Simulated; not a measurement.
Input file:

```
crystal:
  lattice:
    - [3.99668536, -4.04880595, 0.0]
    - [3.99668536, 4.04880595, 0.0]
    - [-3.9708187, 0.0, 4.16385391]
  atoms:
    - { symbol: La, position: [0.249566, 0.249566, 0.506906] }
    - { symbol: La, position: [0.750434, 0.750434, 0.493094] }
    - { symbol: "N", position: [0.2312, 0.7688, 0.5] }
    - { symbol: "N", position: [0.325549, 0.325549, 0.031479] }
    - { symbol: "N", position: [0.7688, 0.2312, 0.5] }
    - { symbol: "N", position: [0.674451, 0.674451, 0.968521] }
    - { symbol: O, position: [0.810894, 0.189106, 0.0] }
    - { symbol: O, position: [0.189106, 0.810894, 0.0] }
    - { symbol: Ta, position: [0.0, 0.5, 0.0] }
    - { symbol: Ta, position: [0.5, 0.0, 0.0] }
basis:
  ecutwfc: 420
kpoints:
  mp_grid: { grid: [6, 6, 6] }
hamiltonian:
  xc: pbe
scf:
  occupations: { method: gaussian, width: 0.02 }
output:
  forces: true
  stress: true
  eigenvalues: true
  write_density: true
  write_potential: true
  elf: true
  volumetric_format: npy
relax:
  adjacent_minimum: "off"
  f_tol: 0.005
  max_steps: 80
  cell: { stress_tol: 0.05 }
```

Run with:

```sh
dft run input.yaml --threads 8 --pin off --max-ram 14336MiB --backend cpu --events-out ev --progress --plain --runs-dir out
```

Below, planes, directions and counts refer to the conventional cell (a = 7.95 Å, b = 8.06 Å, c = 8.31 Å, α = 90.00°, β = 90.00°, γ = 90.00°).

The fields are those of the relaxed geometry.

Space group Fmmm; a structure from a database of computed crystals, not necessarily the ambient phase.

All numbers below come from DFT PBE, scalar-relativistic, plane waves, PAW.

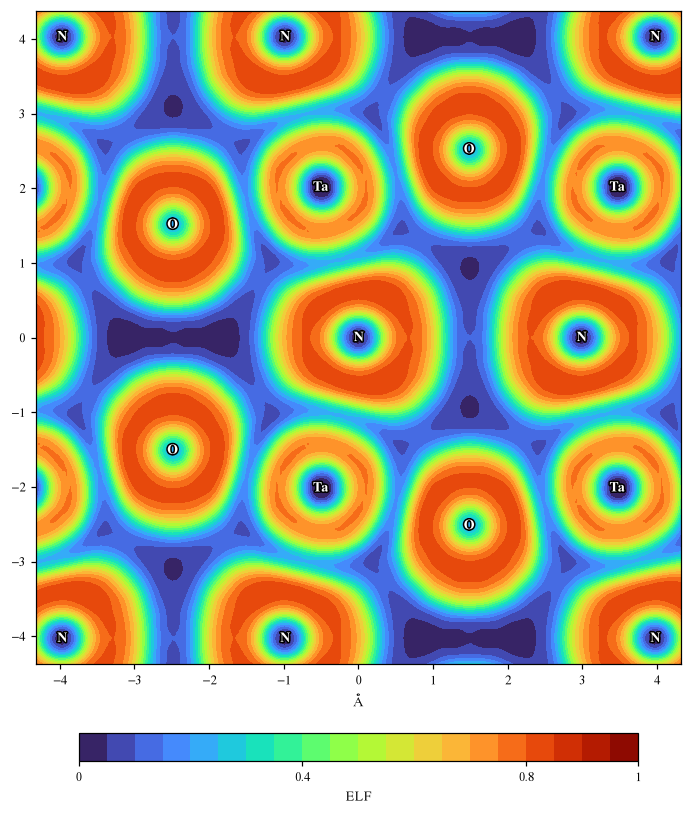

LaTaN$_{2}$O. Electron localisation function on the (001) plane of the conventional cell.

Core electrons are frozen (PAW), and the valence fields are smoothed inside the atomic spheres.

Q: Interpret the plot.

A: Atoms in the plane: N, O and Ta. Ta–O (2.05 Å): the ELF peaks at about 0.85 in the valence shell of O, 0.6 Å from its nucleus, and drops to about 0.20 between the two atoms (no localised pair shows between them). Ta–N (2.07 Å): the ELF peaks at about 0.85 in the valence shell of N, 0.6 Å from its nucleus, and drops to about 0.25 between the two atoms (no localised pair shows between them). The features right at Ta lie inside the PAW spheres, where the map follows smoothed inner orbitals and isn't to be read closely.

Q: Metal or insulator at this level of theory?

A: It is gapped, with a Kohn–Sham gap of 0.70 eV on the k-point mesh, an upper bound to the gap of this method.

Cost: the PBE cell relaxation behind this (10 atoms in its input) took 49 s of wall time on 8 threads of Arm Neoverse V1, with a peak memory of 0.84 GiB. The host was shared, so the time is rough. The program was a development build.
